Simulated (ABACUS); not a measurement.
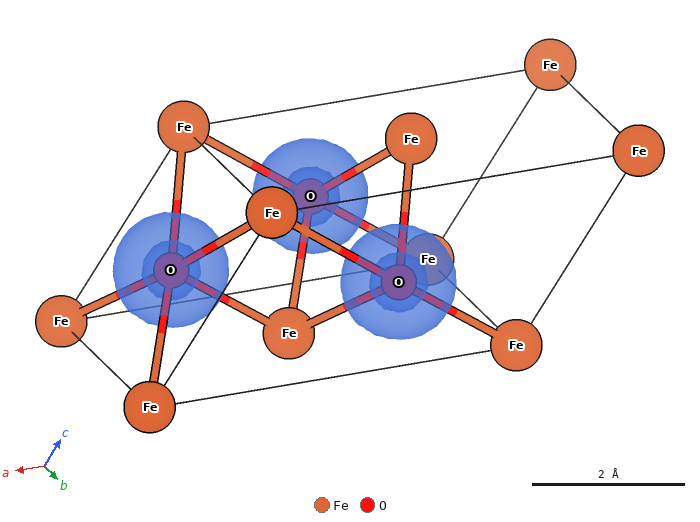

FeO. Isosurface of the electron localisation function at 0.75 (blue), seen at an oblique angle. Only the valence region is drawn (cores and ρ < 0.01 e/Å³ removed). Sticks mark near contacts.

Space group Cm (the symbol depends on the tolerance); changed on purpose from its base cell (atoms moved at random by about 0.05 A); computed pressure about −9 GPa in this cell; spin-polarised.

These are results of ABACUS, Kohn-Sham DFT of a periodic cell, PBEsol, PseudoDojo NC SR 0.4.1 PBEsol standard, not measurements.

> Identify the bonds, lone pairs and shells in this picture.

The ELF exceeds this value in two regions wrapped around O (the valence shell of each), counted in one cell of 4 atoms. Any copies at cell faces, edges or corners count once. Along the contacts the grid gives the following. Fe–O (2.07 Å): the ELF peaks at about 0.85 in the valence shell of O, 0.6 Å from its nucleus, and is about 0.15 at the midpoint (no localised pair shows between them). Fe–O (2.15 Å): the ELF peaks at about 0.85 in the valence shell of O, 0.6 Å from its nucleus, and is about 0.15 at the midpoint (no shared electron pair shows on this line).

Cost: a run of the PBEsol single point behind this (2 atoms in its input) took 3.7 min of wall time on 4 MPI ranks of Intel Xeon 6975P-C (Granite Rapids). Launch command: `OMP_NUM_THREADS=1 mpirun -np 4 abacus > log`. The host was shared, so the time is rough.
